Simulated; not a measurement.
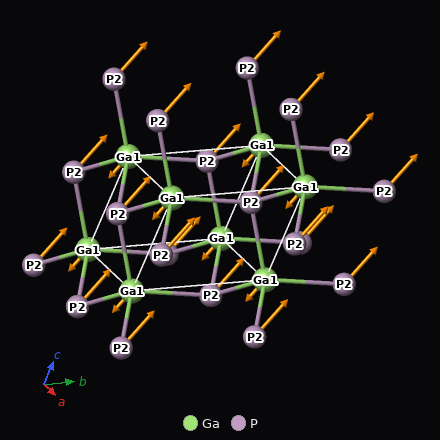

The system is GaP (F-43m, No. 216; 2 atoms in the cell); the picture shows the reference structure; orange arrows give the pattern of the mode. The energy is mapped over a normal mode and a strain (zone-centre modes of the 2-atom cell of this scan). Coordinates scanned: (1) amplitude of mode 4 (345 cm⁻¹), largest displacement in the unstrained cell; (2) strain +e along z and -e/2 along x and y. Nothing is relaxed (the pattern is fixed in fractional coordinates). The scan uses a 7 × 7 grid; 28 points were computed and 21 follow by symmetry. Points are written as (first, second). Energies: meV per cell, counted from the lowest grid point. The calculation used an electronic-structure code, DFT PBE, scalar-relativistic, plane waves, PAW. Settings: cutoff 420 eV, k-mesh 8×8×8, gaussian smearing 0.05 eV, no spin polarisation.

Its coordinates:

```
CELL_PARAMETERS angstrom
0.00000 2.75279 2.75279
2.75279 0.00000 2.75279
2.75279 2.75279 0.00000
ATOMIC_POSITIONS crystal
Ga 0.00000 0.00000 0.00000
P 0.75000 0.75000 0.75000
```

The input of one point:

```yaml
crystal:
  lattice:
    - [0.0, 2.752791938, 2.752791938]
    - [2.752791938, 0.0, 2.752791938]
    - [2.752791938, 2.752791938, 0.0]
  atoms:
    - { symbol: Ga, position: [0.0, 0.0, 0.0] }
    - { symbol: P, position: [0.75, 0.75, 0.75] }
basis:
  ecutwfc: 420
kpoints:
  mp_grid: { grid: [8, 8, 8] }
hamiltonian:
  xc: pbe
  pseudopotentials: { kind: paw, paw: { folder: soft_1 } }
scf:
  occupations: { method: gaussian, width: 0.05 }
output:
  forces: true
  stress: true
  eigenvalues: true
  write_density: true
  write_potential: true
  elf: true
  volumetric_format: npy
```

Range: amplitude of mode 4 (345 cm⁻¹), largest displacement in the unstrained cell from −0.175 to 0.175 Å; strain +e along z and -e/2 along x and y from −7.00 to 7.00 %.

Question: Predict the map.

Answer: The lowest grid point is at (0.000 Å, 0.00 %). It is the only kind of minimum in the scanned range. The highest grid point, (−0.175 Å, −7.00 %), lies 370 meV above the lowest.

```csv
"second ↓, first →",−0.175,−0.117,−0.058,0.000,0.058,0.117,0.175
7.00,341,195,106,76,106,195,341
4.67,308,157,64,33,64,157,308
2.33,292,136,40,8,40,136,292
0.00,292,132,33,0,33,132,292
−2.33,306,142,41,8,41,142,306
−4.67,333,166,64,29,64,166,333
−7.00,370,202,98,63,98,202,370
```

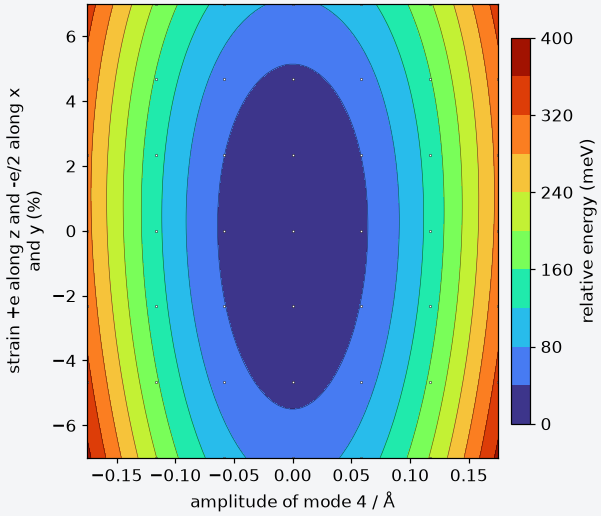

The picture shows filled contours, dots at the grid points. Between grid points the surface is interpolated.

Each point was launched as `dft run input.yaml --threads 1 --pin off --max-ram 2048MiB --backend cpu --events-out ev --progress --plain --runs-dir out`. Time for the 28 points that were run: 3.5 min on 1 thread of Intel(R) Xeon(R) Platinum 8259CL CPU @ 2.50GHz (Skylake/Cascade Lake) (shared host).
